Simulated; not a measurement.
**Run report: In$_{27}$P$_{26}$N, single-point calculation (part 1 of 2)**

System: In$_{27}$P$_{26}$N (defect cell, 54 atoms in the cell).
Method: DFT PBE, scalar-relativistic, plane waves, PAW, spin-polarised.

The structure derives from an entry of the Crystallography Open Database.

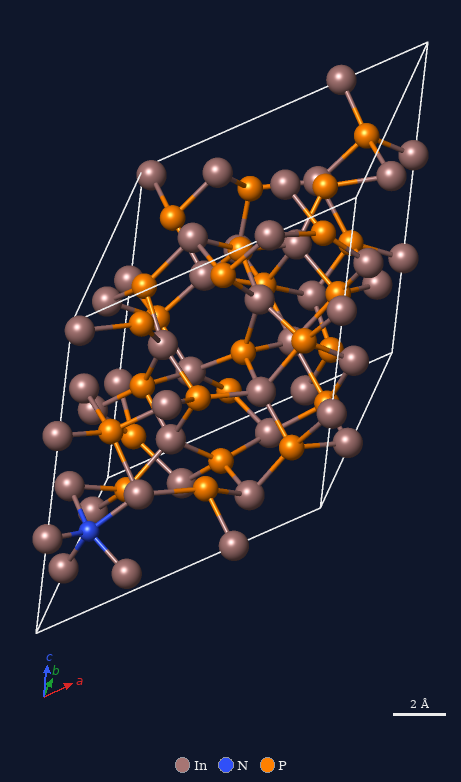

**Figure 1.** The structure as given in the input (ball-and-stick view of the cell of the calculation, seen at an oblique angle). An atom can appear more than once, as a periodic image.

Input file:
```yaml
crystal:
  lattice:
    - [0.0, 8.565, 8.565]
    - [8.565, 0.0, 8.565]
    - [8.565, 8.565, 0.0]
  atoms:
    - { symbol: In, position: [0.0324740794, 0.0010814128, -0.0386445785] }
    - { symbol: In, position: [-0.0012612413, 0.0160677026, 0.2963065872] }
    - { symbol: In, position: [-0.0036957745, -0.0053879694, 0.6399954677] }
    - { symbol: In, position: [0.0120023676, 0.3104584292, 0.0494334462] }
    - { symbol: In, position: [-0.001145662, 0.312881262, 0.3183006771] }
    - { symbol: In, position: [0.0115998978, 0.3104284712, 0.6289342346] }
    - { symbol: In, position: [0.0303945829, 0.6437311541, 0.0579386893] }
    - { symbol: In, position: [-0.0231734142, 0.6942724032, 0.3814967252] }
    - { symbol: In, position: [-0.0088559933, 0.6543784153, 0.7451393203] }
    - { symbol: In, position: [0.3012449707, 0.045896335, 0.0474453973] }
    - { symbol: In, position: [0.3119365717, 0.0475319836, 0.2976771189] }
    - { symbol: In, position: [0.3860976836, 0.0040576147, 0.5776117479] }
    - { symbol: In, position: [0.3419346661, 0.3491732739, -0.0385550359] }
    - { symbol: In, position: [0.3370237043, 0.3999192191, 0.2889777578] }
    - { symbol: In, position: [0.283457605, 0.3182548324, 0.6551468338] }
    - { symbol: In, position: [0.332340144, 0.7220713454, -0.0119008972] }
    - { symbol: In, position: [0.3288991173, 0.6648574301, 0.3772538879] }
    - { symbol: In, position: [0.3311886242, 0.7002290984, 0.6680464261] }
    - { symbol: In, position: [0.6938197429, 0.0099049218, -0.0031008118] }
    - { symbol: In, position: [0.6878766591, -0.0363447837, 0.3275214388] }
    - { symbol: In, position: [0.6637411603, -0.0527983302, 0.714129089] }
    - { symbol: In, position: [0.6698468566, 0.3117756478, 0.0188438892] }
    - { symbol: In, position: [0.6730091469, 0.2880508102, 0.3619312524] }
    - { symbol: In, position: [0.6201690664, 0.3293243487, 0.6602085775] }
    - { symbol: In, position: [0.6516706006, 0.6506925264, 0.0567133633] }
    - { symbol: In, position: [0.7016111893, 0.6271995891, 0.3426587704] }
    - { symbol: In, position: [0.6749179631, 0.624966916, 0.6674671268] }
    - { symbol: "N", position: [0.125328817, 0.1376837433, 0.2092216716] }
    - { symbol: P, position: [0.1677642892, 0.1134001616, 0.5255625468] }
    - { symbol: P, position: [0.2403463378, 0.0903837708, 0.8545910063] }
    - { symbol: P, position: [0.1938414096, 0.4077869514, 0.1804346591] }
    - { symbol: P, position: [0.1831590915, 0.5271212454, 0.4597939252] }
    - { symbol: P, position: [0.168213321, 0.4254043476, 0.8374593638] }
    - { symbol: P, position: [0.1090627947, 0.8416555488, 0.1688350215] }
    - { symbol: P, position: [0.1589406523, 0.7815796949, 0.5602029429] }
    - { symbol: P, position: [0.170954981, 0.7903770652, 0.8733384007] }
    - { symbol: P, position: [0.5396554635, 0.1339134789, 0.1809719181] }
    - { symbol: P, position: [0.4564742509, 0.218351089, 0.464483713] }
    - { symbol: P, position: [0.51202244, 0.1435402664, 0.8746590459] }
    - { symbol: P, position: [0.5076991066, 0.5230959703, 0.0885084621] }
    - { symbol: P, position: [0.5498430724, 0.4923028457, 0.4374499694] }
    - { symbol: P, position: [0.4938899908, 0.497683895, 0.7878532275] }
    - { symbol: P, position: [0.4452769817, 0.8350396749, 0.1838286715] }
    - { symbol: P, position: [0.5365707463, 0.7972012846, 0.505569391] }
    - { symbol: P, position: [0.4187332642, 0.928036036, 0.7989253043] }
    - { symbol: P, position: [0.8253390518, 0.2135698554, 0.158319764] }
    - { symbol: P, position: [0.8294014164, 0.194970339, 0.5096690099] }
    - { symbol: P, position: [0.8560018425, 0.187890827, 0.849228816] }
    - { symbol: P, position: [0.8762538673, 0.5201453482, 0.1265870218] }
    - { symbol: P, position: [0.8722090648, 0.5148136424, 0.4838705267] }
    - { symbol: P, position: [0.746319282, 0.6764108535, 0.7995626498] }
    - { symbol: P, position: [0.8119778467, 0.8029797358, 0.1829802339] }
    - { symbol: P, position: [0.8195905202, 0.9029554825, 0.4742614709] }
    - { symbol: P, position: [0.8390485886, 0.8700961095, 0.8283072161] }
magnetization:
  spin_polarized: true
basis:
  ecutwfc: 420
  fft_grid_basis: typed
kpoints:
  mp_grid: { grid: [1, 1, 1] }
hamiltonian:
  xc: pbe
  pseudopotentials: { kind: paw }
scf:
  occupations: { method: gaussian, width: 0.05 }
  n_extra_bands: 20
output:
  forces: true
  stress: false
  eigenvalues: true
  bader: false
  write_density: false
  volumetric_format: npy
  populations: true
  band_densities:
    - { e_range: [-0.87, -0.26] }
    - { e_range: [0.26, 0.87] }
    - { e_range: [0.24, 0.35] }
  dos:
    e_range: [-30, 8]
    de: 0.02
    method: { smearing: { sigma: 0.03, scheme: gaussian } }
    projected: { site_lists: { In: [In], "N": ["N"], P: [P] } }
checkpoint:
  read: start.run
  write: ck
  compress: false
  write_wavefunctions: false
  write_every: 100000
```

Command:
```bash
dft run input.yaml --threads 8 --pin off --max-ram 16384MiB --backend cpu --events-out ev --progress --plain --runs-dir out
```

Output:
```
Warning: checkpoint.read: spin seed differs: saved d1e08208d902…, current fabeab18c3a5…; the loaded state replaces the seed-built initial guess (but the starting_ns of a DFT+U solve that opens without the state's occupation matrices), so the run may converge into the producing seed's basin, or, where the symmetry group that follows from this deck's starting moments and starting_ns does not hold the saved magnetisation, lose that magnetisation at its first build. Where atoms have moved since the state was saved, this difference can also decide whether moments are moved with them. A self-consistent run of this deck without the state starts from its starting moments and, under a DFT+U term, its starting_ns
scf.n_extra_bands = 20 over 243 filled bands (N_el = 486.0): the run solves 263 bands
Engine: dft, x86_64-unknown-linux-gnu
Pseudopotentials: kind: paw
Pseudopotential: In, paw, valence charge 13, recommended cutoff 420 eV (normal), In.paw
Pseudopotential: N, paw, valence charge 5, recommended cutoff 420 eV (normal), N.paw
Pseudopotential: P, paw, valence charge 5, recommended cutoff 420 eV (normal), P.paw
Functional definition: PBE
  parameter kappa = 0.804
  parameter beta = 0.06672455060314922
  exchange = pbe_x(kappa = kappa, mu = beta*pi^2/3)
  correlation = pbe_c(beta = beta)
Crystal: 54 atoms, lattice volume = 1256.644 Å³
Basis set: ecut = 420 eV, 24597 PW (Γ), exchange–correlation on 162×162×162 points (8 copies of the dense FFT grid, shifted against one another)
Bands: 263, of which v1, the nominal top of the filled ones, is band 243 counted from 1 (242 counted from 0)
Symmetry: 1 space group operations
Space group: P1 (ITA 1), of the structure as read, at distance tolerance 1.1e-4 Å
k-points: 1
Non-local potential: In, projectors of the file, l = 0: 2, l = 1: 2, l = 2: 2, l = 3: 2
Non-local potential: N, projectors of the file, l = 0: 2, l = 1: 2, l = 2: 1
Non-local potential: P, projectors of the file, l = 0: 2, l = 1: 2, l = 2: 2
PAW form: soft (Blöchl's): semilocal exchange-correlation on the pseudo side does not see the compensation charge
PAW one-centre angular grid: In, 590 points (default); XC on 64 Gauss nodes
PAW one-centre angular grid: N, 110 points (default); XC on 64 Gauss nodes
PAW one-centre angular grid: P, 110 points (default); XC on 64 Gauss nodes
Initial density: read from a saved state, or passed on in memory by an earlier SCF of this step, an earlier step, the calling program or the single point that the run made first
Stability of the state it starts from, as read at its close in the collinear treatment: not read negative (Ritz values of 1 − χ₀K, real part plus size of imaginary part, from 0.66 to 0.68, by its mixing steps under no symmetry); its run was given moments
Initial wavefunctions: pseudopotential atomic-orbital guess
Functional: x = pbe(κ = 0.804, μ = 0.2195149727645171), c = pbe(β = 0.06672455060314922)
iter 1 solved again at ethr=4.01e-7 eV; its pass at ethr=3.10e-3 eV (dr2=1.95e-3 eV) is discarded
SCF iter   1: F=—  HF=-171168.097649 eV  |F-HF|=—  |Δ(HF+E_count)|=         —  Δρ=7.90e-7 (↑7.90e-7 ↓7.46e-7)  dr2=3.02e-8  dr2_m=1.59e-10  M=0.000 μB ∫|m|=0.000 μB  β_m=0.30  ethr=4.01e-7  ⟨swp⟩=4.0  Hψ=3680  notcnv=0
eigensolver tolerance schedule: the retry pair's looser diagonalisation over-reported the residual by 64485.76 of it (diagonalisation noise at an unbounded share of the residual, at the tolerance the schedule requests for it); recorded, not acted on — ethr = c·dr2/N_el stays at c = 1.0e-1
preconditioner: auto → Resta (q_TF=auto, 2.329 Å⁻¹)  ε∞=5.0  [insulator: Δε(μ)=0.542 eV  Ē_g=11.495 eV  σ=0.050 eV  W_gap=1.00  n_scr=282 (ndim 8)  ℏωp=23.1 eV  f_vac=0.006  D(μ)=0.00/eV (n_scr^D=0)  ε∞_Penn≈5.0]
spin=Collinear: Resta preconditioning applied to the charge; magnetization (m = ρ↑ − ρ↓) channel mixes plain (no charge-response kernel on spin).
SCF iter   2: F=—  HF=-171168.098468 eV  |F-HF|=—  |Δ(HF+E_count)|=   8.19e-4  Δρ=3.08e-7 (↑2.58e-7 ↓3.08e-7)  dr2=4.99e-9  dr2_m=1.02e-10  M=0.000 μB ∫|m|=0.000 μB  β_m=0.27  ethr=6.22e-12  ⟨swp⟩=15.0  Hψ=2578  notcnv=0
SCF iter   3: F=-171168.098468 eV  HF=-171168.098468 eV  |F-HF|=5.82e-11  |Δ(HF+E_count)|=  2.91e-11  Δρ=2.27e-7 (↑2.00e-7 ↓2.27e-7)  dr2=2.56e-9  dr2_m=7.73e-11  M=0.000 μB ∫|m|=0.000 μB  ethr=1.03e-12  ⟨swp⟩=1.0  Hψ=1071  notcnv=0
SCF 1 converged in 3 iterations: F = -171168.098468 eV  dr2 = 2.56e-9
  greatest PAW one-centre occupation: 0.984 electrons in one spin orbital (limit 2), on the In atom at site 4 (counted from 0), in its partial waves of l = 2
NSCF: frozen V_eff on 1 k-points
SCF converged after 3 iterations
Magnetization: 0.0000 μB (243.0000 up, 243.0000 down)
Absolute magnetization: 0.0000 μB (∫|ρ↑−ρ↓|, with the PAW one-centre terms)
Spin contamination: 0.0000 ħ² per cell (⟨S²⟩ above its minimum at these occupations)
Per-site moments (μB) at R_I (Å): [(-2.5083886548469756e-8, 1.0538579473676255), (5.909404603388517e-8, 0.8963075443883345), (-4.5674327914460883e-8, 1.026593919097813), (2.260189818426457e-7, 0.9885908298106344), (2.541199564195825e-7, 1.0208635947808173), (-7.928799380835519e-8, 1.0519849233923946), (-1.6199622814618804e-8, 1.0352989100865149), (-4.326063943616282e-8, 1.0399841728179087), (-5.55673331955765e-8, 1.0637445574275848), (1.5116884991981995e-7, 0.945199036760182), (2.963510661995484e-7, 1.0298522756551582), (-4.904073427483666e-8, 1.0427917974577359), (3.412192257003491e-7, 1.060487023097008), (-4.173108968530436e-9, 1.0588175848504489), (-1.7596830718529166e-8, 1.0501694760488465), (-3.634688416874576e-8, 1.038030127579016), (-1.275866698109299e-8, 1.044494314541714), (-1.8561416424718347e-8, 1.0445888049532526), (3.6747380921812877e-9, 1.0883219995829136), (-5.06868351971187e-8, 1.0477035298100177), (-1.1027315965748445e-7, 1.0879301068713234), (-2.035383983190952e-8, 1.0594687270555738), (-2.749488474517345e-8, 1.0362519098844143), (3.1521073479548916e-8, 1.0563272842146394), (-6.391057627444748e-8, 1.085841088662767), (-1.2149177455131348e-8, 1.02745270395861), (-2.8046252962626173e-8, 1.0610290530714401), (-4.479200302369151e-6, 0.8963075443883345), (4.7605628087030507e-7, 1.045184019255027), (-4.7713208562065857e-8, 0.8857184975244774), (-3.288708540390874e-7, 1.0548793249088908), (1.692149662129165e-8, 1.044494314541714), (1.3351683606744424e-7, 1.0363986991170877), (3.9269950566934753e-7, 1.0535195091836769), (2.9716923133044134e-7, 1.0445888049532526), (2.6493750054198914e-7, 1.0352989100865149), (-6.647378332401485e-8, 1.0477035298100177), (1.6684895358471113e-8, 1.0604250179893315), (-6.235685648766473e-8, 1.0815528445102593), (-1.1371477055851052e-7, 1.038030127579016), (1.0484820157237676e-8, 1.0422927555272206), (-2.0577043887211653e-7, 1.0495279537330782), (-2.569486048645492e-7, 1.051602425633774), (1.0285481151810806e-7, 1.0427917974577359), (-8.620960886127729e-8, 0.8857184975244774), (-3.7454331602932336e-7, 1.0362519098844143), (-4.809094253237108e-8, 1.0507773091191281), (-1.3134371030351154e-7, 1.0538579473676255), (-1.7711993728941458e-7, 1.0448496654201043), (7.968185015584604e-8, 1.0399841728179087), (-1.7525593046735424e-7, 1.0610290530714401), (-1.7334174475650497e-7, 1.02745270395861), (6.386368879394832e-7, 1.057691586325722), (-5.684491171263182e-7, 1.026593919097813)]
Free energy (F): -171168.098468 eV
Harris-Foulkes:  -171168.098468 eV  (|F-HF|=5.82e-11)
Internal energy: -171168.098468 eV  (E = F + TS)
E sigma→0 (E₀):  -171168.098468 eV
Fermi energy:    8.126388 eV
--- Per-component energies (eV) ---
  E_band       = -975.176649
  E_kinetic    = 8499.787820
  E_local      = -36266.921059  (includes V_loc(G=0)·N_el)
  E_nonlocal   = 10851.436581
  E_hartree    = 14338.552103
  E_xc         = -7463.394447
  E_vxc        = -4326.390269  (∫ρ·V_xc dr)
  E_paw        = -127116.953814  (= ΣΔE_a)
  E_vpaw       = -8410.193281  (= ΣTr[D̂ρ^β])
  E_aug_tail   = 0.000862  (compensation charges beyond the density's cutoff)
  E_ewald      = -34010.606515
  E_smearing   = -0.000000  (= −TS)
  E_closure    = -0.000000  (closes the sum)
  Σ components = -171168.098468   (vs F -171168.098468, Δ=0.00e0)
```

Cost: the run behind this (54 atoms in its input, 3 SCF iterations) needed 21 s (wall time) on 8 threads of Intel Xeon Platinum 8259CL (Skylake/Cascade Lake), with a peak memory of 3.3 GiB. The host was shared, and the program was a development build.
